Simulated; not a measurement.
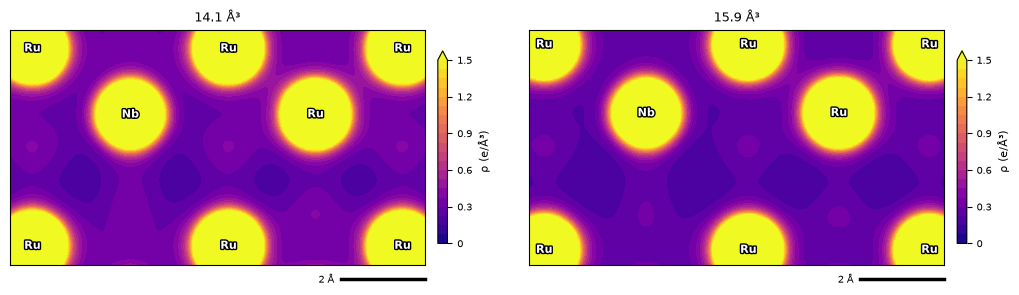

NbRu3. The valence electron density of cells scaled evenly to different volumes (given per atom above each panel), on the (110) plane of each (indices in the axes of the cell below), at one length scale and on one colour scale.

A structure from a database of computed crystals, not necessarily the ambient phase.

Computed with Kohn-Sham DFT of a periodic cell, PBE, built-in PAW.

Core electrons are frozen (PAW), and the valence fields are smoothed inside the atomic spheres.

The largest cell:

```
Ru Nb
1.0
     2.82949    0.00000    0.00000
    -1.41474    2.45041    0.00000
     0.00000    0.00000    9.19004
Ru Nb
3 1
Direct
  0.33333 0.66667 0.23509
  0.33333 0.66667 0.76491
  0.00000 0.00000 0.00000
  0.00000 0.00000 0.50000
```

| volume (Å³/atom) | Ru–Ru contact in the plane (Å) | ρ at its midpoint (e/Å³) | pressure (GPa) | 
| --- | --- | --- | --- |
| 14.13 | 2.602 | 0.462 | 14.3 | 
| 14.43 | 2.621 | ? | ? | 
| 15.93 | 2.709 | 0.383 | −15.9 | 

> Estimate the missing row, and compare with the calculation.

Over the known rows ln ρ falls by 1.75 per Å of Ru–Ru distance (the line through the two), which gives 0.447 e/Å³ at 2.621 Å; the calculation gives 0.447 e/Å³. For the pressure, a straight line in volume between the neighbouring rows gives 9.3 GPa; the calculation gives 7.7, lower because pressure rises ever faster on compression.

Run times: 3 timed runs behind this (PBE single point; inputs of 4 atoms) took 1.8 to 2 s of wall time each, on 2 threads of Intel Xeon Gold 6455B (Sapphire Rapids). Launch command: `dft run input.yaml --threads 2 --pin off --max-ram 5120MiB --backend cpu --events-out ev --progress --plain --runs-dir out`. The hosts were shared, and the program was a development build.
